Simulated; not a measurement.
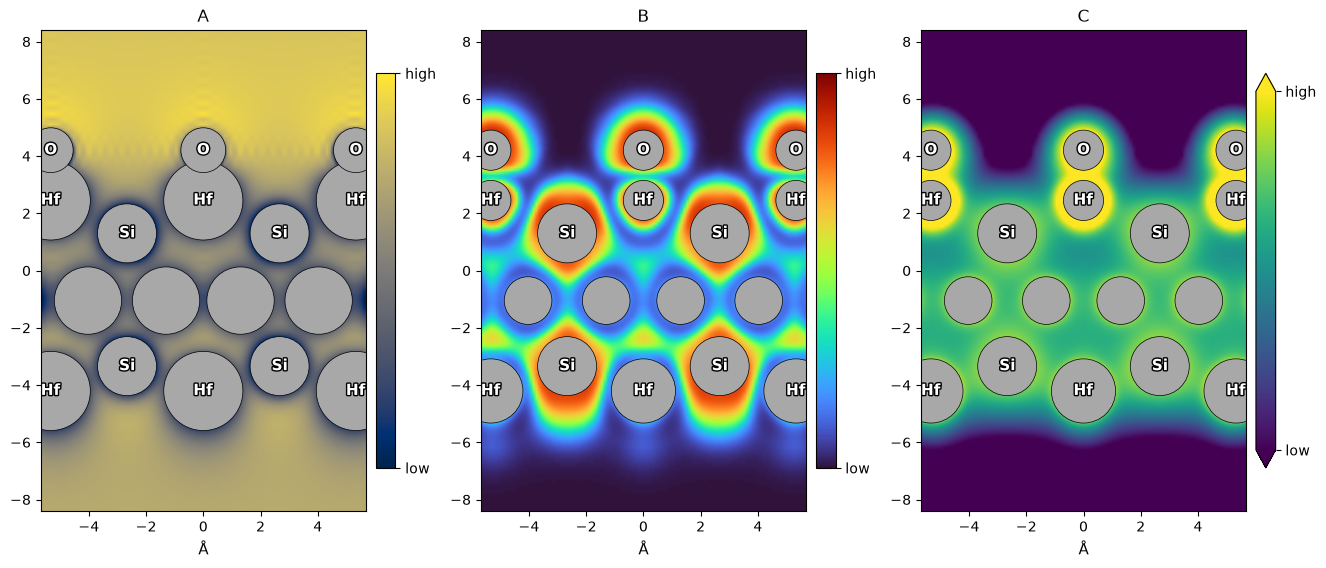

Hf6Si4O (slab): 3 fields on the (100) plane of the calculation cell, a cut from vacuum to vacuum, with unlabelled colour scales. Grey discs cover the atomic cores.

Relaxed with some atoms held in place (force components of up to 1.2 eV/Å remain on those).

All numbers below come from DFT PBE, scalar-relativistic, plane waves, PAW.

```cif
data_structure
_symmetry_space_group_name_H-M 'P 1'
_symmetry_Int_Tables_number 1
_cell_length_a 5.1932
_cell_length_b 5.3306
_cell_length_c 25.3891
_cell_angle_alpha 90.000
_cell_angle_beta 90.000
_cell_angle_gamma 119.151
_cell_volume 613.82
loop_
_atom_site_label
_atom_site_type_symbol
_atom_site_fract_x
_atom_site_fract_y
_atom_site_fract_z
_atom_site_occupancy
Hf1 Hf 0.25000 0.50000 0.33479 1
Si1 Si 0.75000 0.00000 0.36893 1
Si2 Si 0.25000 0.00000 0.36893 1
Hf2 Hf 0.75000 0.50000 0.40307 1
Hf3 Hf 0.08977 0.17993 0.45915 1
Hf4 Hf 0.41023 0.82007 0.45915 1
Hf5 Hf 0.75000 0.50000 0.51881 1
Si3 Si 0.25000 0.00000 0.55168 1
Si4 Si 0.75000 0.00000 0.55167 1
Hf6 Hf 0.25000 0.50000 0.59697 1
O1 O 0.25000 0.50000 0.66609 1
```

The panels show electron localisation function, electrostatic potential energy of an electron and valence pseudo-density in some order. Assign them.

Panel A: electrostatic potential energy of an electron (low next to the atoms, rising into the space between them). Panel B: electron localisation function. Panel C: valence pseudo-density. From the grid: Hf–Si (2.80 Å): ρ is about 0.3 e/Å³ halfway; the ELF peaks at about 0.80 in the valence shell of Si, 0.9 Å from its nucleus, and is about 0.40 at the midpoint.

The PBE relaxation behind this (11 atoms in its input) took 15 min on one thread of Intel Xeon 6975P-C (Granite Rapids), with a peak memory of 1.6 GiB. The command was `dft run input.yaml --threads 1 --pin off --max-ram 2560MiB --backend cpu --events-out ev --progress --plain --runs-dir out`. The host was shared, so the time is rough. The program was a development build.
